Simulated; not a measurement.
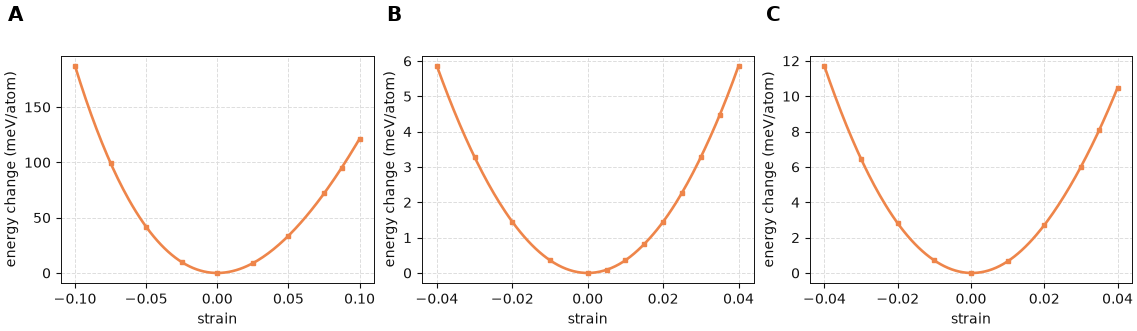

Each panel shows the energy change against strain for one of these solids: Al₂O₃, P-6m2 (No. 187), 13.2 Å³/atom, strain pattern [0, 1, 0, 0, 0, 0]; CaF₂, Fm-3m (No. 225), 13.3 Å³/atom, strain pattern [0, 0, 1, 0, 0, 0]; TiAl, Pm-3m (No. 221), 15.7 Å³/atom, strain pattern [0, 0, 0, 1, 0, 0].

Computed with an electronic-structure code: homogeneous strain of a crystal along one Voigt pattern with engineering shear, fractional coordinates fixed, by plane-wave density functional theory with PAW datasets, free energies less that of the undisturbed cell, pressure positive in compression; scalar-relativistic. Level: PBEsol, no spin polarisation.

**Match the panels to the solids.**

A is Al₂O₃ (energy change from 0 meV/atom to 187 meV/atom); B is TiAl (energy change from 0.00 meV/atom to 5.86 meV/atom); C is CaF₂ (energy change from 0.00 meV/atom to 11.69 meV/atom).

Timing: 29 of the runs behind this (PBEsol single point; inputs of 2 to 5 atoms) took 0.42 to 23 s of wall time each (median 10 s), on one thread of AMD EPYC 9R45 (Zen 5) or Intel Xeon Platinum 8259CL (Skylake/Cascade Lake). The hosts were shared, so the times are rough. The program was a development build.
